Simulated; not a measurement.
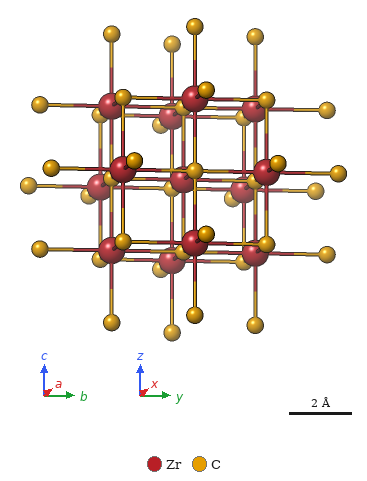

Energy scan for a crystal of ZrC (Fm-3m), in which the ratio of the cell's length along z to its lengths across, counted as 1 for the reference, is changed at fixed volume (a tetragonal or Bain path), with the atoms kept at their fractional coordinates. x, y and z are the Cartesian axes of the input. The picture shows the reference cell. The picture is a ball-and-stick view of the conventional cell (4 times the calculation's cell), seen along the a axis, with a slight tilt. Lengths and directions refer to the drawn axes.

Computed with an electronic-structure code, DFT PBEsol, scalar-relativistic, plane waves, PAW. Settings: plane-wave cutoff 420 eV; k-point mesh 20 × 20 × 20; occupations gaussian; smearing width 0.15 eV; no spin polarisation. Energies (free energies at the smearing named) are counted from the cell as listed in its source, which wasn't relaxed.

Input file:
```yaml
crystal:
  lattice:
    - [0.0, 2.35021, 2.35021]
    - [2.35021, 0.0, 2.35021]
    - [2.35021, 2.35021, 0.0]
  atoms:
    - { symbol: Zr, position: [0.5, 0.5, 0.5] }
    - { symbol: C, position: [0.0, 0.0, 0.0] }
basis:
  ecutwfc: 420
kpoints:
  mp_grid: { grid: [20, 20, 20] }
hamiltonian:
  xc: pbesol
scf:
  occupations: { method: gaussian, width: 0.15 }
output:
  forces: true
  stress: true
  eigenvalues: true
```

Command:
```bash
dft run input.yaml --threads 1 --pin off --max-ram 2560MiB --backend cpu --events-out ev --progress --plain --runs-dir out
```

> Give the energy at each point (the relative ratio: 0.650, 0.707, 0.780, 0.850, 0.920, 0.960, 1.000, 1.050, 1.100, 1.200, 1.300, 1.414, 1.500).

| axial ratio over its reference value | energy change (meV/atom) |
| --- | --- |
| 0.650 | 2547 |
| 0.707 | 1615 |
| 0.780 | 782 |
| 0.850 | 304 |
| 0.920 | 73 |
| 0.960 | 17 |
| 1.000 | 0 |
| 1.050 | 22 |
| 1.100 | 81 |
| 1.200 | 287 |
| 1.300 | 588 |
| 1.414 | 1021 |
| 1.500 | 1398 |

Of the computed points the lowest is at the relative ratio 1.00, 0 meV/atom. The end points stand at 2547 meV/atom (0.65) and 1398 meV/atom (1.50). The unrelaxed reference is under a pressure of −4.6 GPa. The distortion takes the space group from Fm-3m to I4/mmm. At the relative ratio 1.50 the cell of the drawing goes a 4.700 → 4.106 Å, b 4.700 → 4.106 Å, c 4.700 → 6.159 Å.

The computed profile:

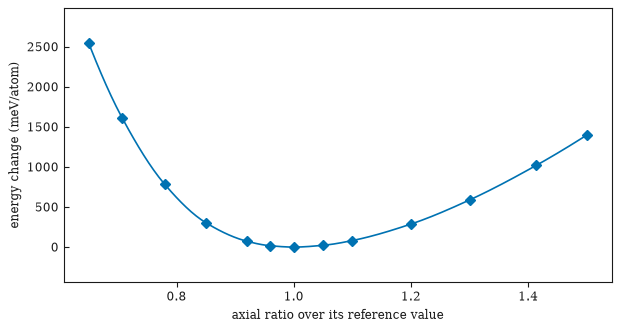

Run times: 12 of the runs behind this (PBEsol single point; inputs of 2 atoms) needed 7 to 24 s of wall time each (median 18 s), on one thread of Arm Neoverse N1. The hosts were shared, and the program was a development build.
